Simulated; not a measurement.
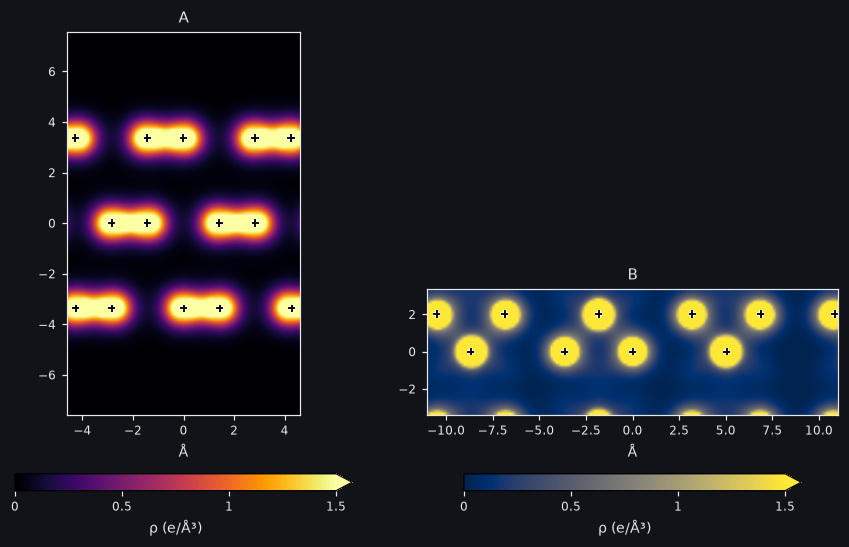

The valence electron density of 2 systems, each on a plane through atoms (crosses mark nuclei in the plane).

These are results of an electronic-structure code, DFT PBE+D3(BJ), scalar-relativistic, plane waves, PAW, not measurements.

System 1: Te2W, the (110) plane of the conventional cell. Space group P-6m2; a structure from a database of computed crystals, not necessarily the ambient phase.

System 2: C (slab), the (11̄0) plane of the calculation cell, a cut from vacuum to vacuum. 

Match each panel to its system.

Answer. Panel A is system 2, C: the plane holds C. C–C (1.42 Å): ρ is about 2 e/Å³ halfway. Panel B is system 1, Te2W: the plane holds Te and W. Te–W (2.72 Å): ρ at the midpoint is about 0.47 e/Å³.

Run times: of two timed runs behind this, the shorter took 22 s of wall time and the longer 1.7 min, on 1 to 4 threads of Intel Xeon Platinum 8259CL (Skylake/Cascade Lake). Shared hosts; development build.
